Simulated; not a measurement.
## A series of single points on ZnS

System: ZnS (P6₃mc, 4 atoms in the cell).
Method: DFT PBE, scalar-relativistic, plane waves, PAW, no spin polarisation.

The 8 runs differ only in the geometry, by a strain of the cell at fixed fractional positions. Against run 5, the strain is εzz = η. The structure derives from an entry of the Crystallography Open Database.

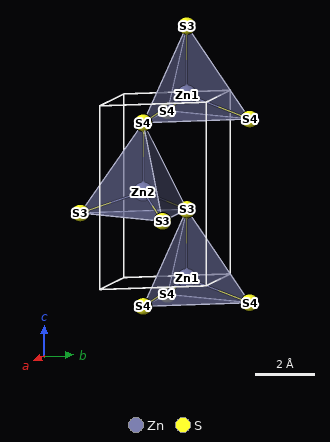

Figure 1. The structure of run 5 (polyhedral view of the cell of the calculation, seen slightly off an axis; polyhedra are completed across the faces of the cell; atoms are numbered from 1 in the order of the input).

### Input of run 5
```yaml
crystal:
  lattice:
    - [3.8454929889, 0.0, 0.0]
    - [-1.9227464944, 3.3302946184, 0.0]
    - [0.0, 0.0, 6.3683866377]
  atoms:
    - { symbol: Zn, position: [0.3333333333, 0.6666666667, 0.0052197899] }
    - { symbol: Zn, position: [0.6666666667, 0.3333333333, 0.5052197899] }
    - { symbol: S, position: [0.3333333333, 0.6666666667, 0.3797802101] }
    - { symbol: S, position: [0.6666666667, 0.3333333333, 0.8797802101] }
basis:
  ecutwfc: 420
kpoints:
  mp_grid: { grid: [12, 12, 4] }
hamiltonian:
  xc: pbe
scf:
  occupations: { method: gaussian, width: 0.05 }
output:
  forces: true
  stress: true
  eigenvalues: true
```

Command:
```bash
dft run input.yaml --threads 1 --pin off --max-ram 2560MiB --backend cpu --events-out ev --progress --plain --runs-dir out
```

Run 3 differs from it as follows:
```diff
-    - [0.0, 0.0, 6.3683866377]
+    - [0.0, 0.0, 6.2738066382]
```

### Results, with one run withheld

| run | strain parameter η (%) | free energy per atom, from the lowest run given (meV) | pressure (GPa) | gap on the mesh (eV) |
| --- | --- | --- | --- | --- |
| 1 | −2.9703 | 3.98 | 1.52 | 2.20 |
| 2 | −1.9802 | 0.77 | 0.72 | 2.14 |
| 3 | −1.4851 | ? | ? | ? |
| 4 | −0.4950 | 0.00 | −0.35 | 2.05 |
| 5 | 0.0000 | 0.72 | −0.68 | 2.01 |
| 6 | 0.4950 | 1.88 | −0.99 | 1.98 |
| 7 | 0.7426 | 2.63 | −1.14 | 1.97 |
| 8 | 0.9901 | 3.47 | −1.29 | 1.95 |

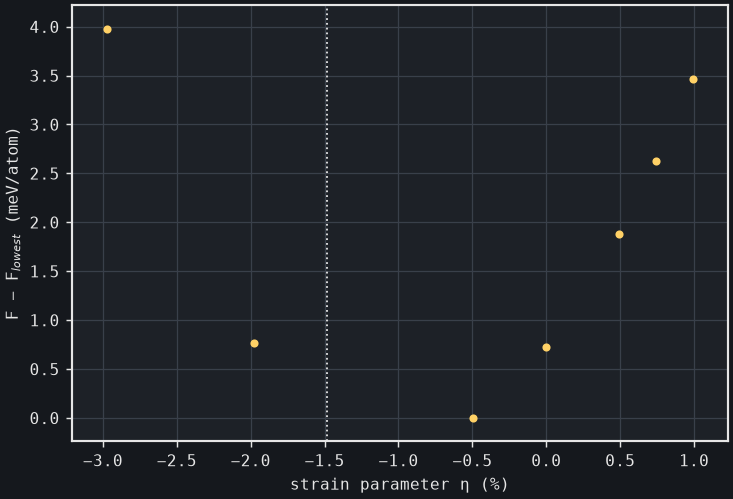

Figure 2. Free energy per atom of the runs given; the dotted line marks run 3.

Fit the runs given and predict run 3.

A cubic polynomial in the coordinate, fitted to the 7 runs given, misses them by under 0.01 meV per atom. With x = η + 0.4597, it reads F = 0.035398 + 1.0538 x + 0.95797 x² − 0.034884 x³ (meV per atom). At run 3 it gives 0.00 meV per atom, and the run itself gives 0.00. The fit has its minimum at η = −0.9941 %. The gap on the mesh goes, without turning, from 2.20 eV in run 1 to 1.95 eV in run 8; run 3 has 2.11 eV. These are gaps of this functional on this mesh, which can miss the band edges; they aren't the measured gap.

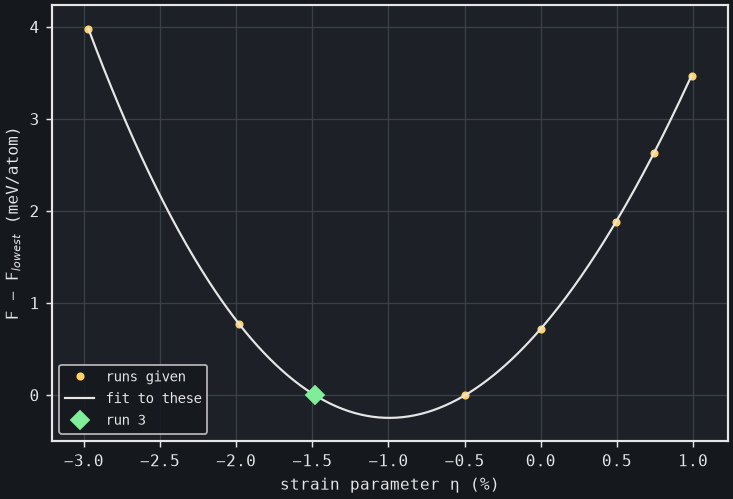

Figure 3. The fit and the withheld run.

### Output, shortened to warnings, some set-up lines, iterations and results (run 3)
```
Basis set: ecut = 420 eV, 1545 PW (Γ), exchange–correlation on 54×54×90 points (8 copies of the dense FFT grid, shifted against one another)
Symmetry: 12 space group operations
k-points: 57 of 576 (time reversal used)
Initial density: superposition of atomic densities (neutral atoms: chi_scale 0, normalization atom), corrected by the library's trained network
[...]
SCF iter   1: F=—  HF=-8445.455937 eV  |F-HF|=—  |Δ(HF+E_count)|=         —  Δρ=5.13e-4  dr2=2.37e-4  ethr=1.77e-3  ⟨swp⟩=5.6  Hψ=5859  notcnv=0
SCF iter   2: F=—  HF=-8445.456416 eV  |F-HF|=—  |Δ(HF+E_count)|=   4.78e-4  Δρ=4.25e-4  dr2=1.24e-4  ethr=6.59e-7  ⟨swp⟩=2.8  Hψ=3018  notcnv=0
SCF iter   3: F=—  HF=-8445.456493 eV  |F-HF|=—  |Δ(HF+E_count)|=   7.77e-5  Δρ=1.71e-4  dr2=1.58e-5  ethr=3.44e-7  ⟨swp⟩=2.0  Hψ=2198  notcnv=0
SCF iter   4: F=—  HF=-8445.456429 eV  |F-HF|=—  |Δ(HF+E_count)|=   6.39e-5  Δρ=7.32e-5  dr2=4.60e-6  ethr=4.38e-8  ⟨swp⟩=2.0  Hψ=2274  notcnv=0
SCF iter   5: F=—  HF=-8445.456429 eV  |F-HF|=—  |Δ(HF+E_count)|=   4.83e-7  Δρ=2.72e-5  dr2=5.87e-7  ethr=1.28e-8  ⟨swp⟩=2.7  Hψ=2154  notcnv=0
SCF iter   6: F=-8445.456430 eV  HF=-8445.456430 eV  |F-HF|=2.87e-8  |Δ(HF+E_count)|=   6.79e-7  Δρ=1.08e-5  dr2=8.17e-8  ethr=2.78e-10  ⟨swp⟩=2.9  Hψ=5118  notcnv=0
SCF 1 converged in 6 iterations: F = -8445.456430 eV  dr2 = 8.17e-8
SCF converged after 6 iterations
Free energy (F): -8445.456430 eV
Harris-Foulkes:  -8445.456430 eV  (|F-HF|=2.87e-8)
Internal energy: -8445.456430 eV  (E = F + TS)
E sigma→0 (E₀):  -8445.456430 eV
Fermi energy:    6.621790 eV
--- Per-component energies (eV) ---
  E_band       = 4.034986
  E_kinetic    = 475.883121
  E_local      = -4111.661489  (includes V_loc(G=0)·N_el)
  E_nonlocal   = 1285.865296
  E_hartree    = 1718.999779
  E_xc         = -468.343067
  E_vxc        = -278.495161  (∫ρ·V_xc dr)
  E_paw        = -4857.539959  (= ΣΔE_a)
  E_vpaw       = -805.554353  (= ΣTr[D̂ρ^β])
  E_aug_tail   = -0.000709  (compensation charges beyond the density's cutoff)
  E_ewald      = -2488.659402
  E_smearing   = -0.000000  (= −TS)
  E_closure    = -0.000000  (closes the sum)
  Σ components = -8445.456430   (vs F -8445.456430, Δ=0.00e0)
--- Forces (eV/Å), atoms counted from 1 ---
  atom   1  Zn     0.00000000     0.00000000    -0.02807285
  atom   2  Zn    -0.00000000    -0.00000000    -0.02807285
  atom   3  S      0.00000000     0.00000000     0.02805763
  atom   4  S     -0.00000000    -0.00000000     0.02805763
  max |Σ_I F_I| component: 3.05e-5 eV/Å
--- Stress (GPa, compression-positive) ---
        0.118752       0.000000       0.000000
        0.000000       0.118752      -0.000000
        0.000000      -0.000000       0.800903
  P = ⅓ Tr σ = 0.3461 GPa (3.461 kbar)
```

Time and hardware: 8 timed runs behind this (PBE single point; inputs of 4 atoms) needed 7.8 to 8 s of wall time each (median 7.9 s), on one thread of Arm Neoverse V2. The hosts were shared, so the times are rough. The program was a development build.
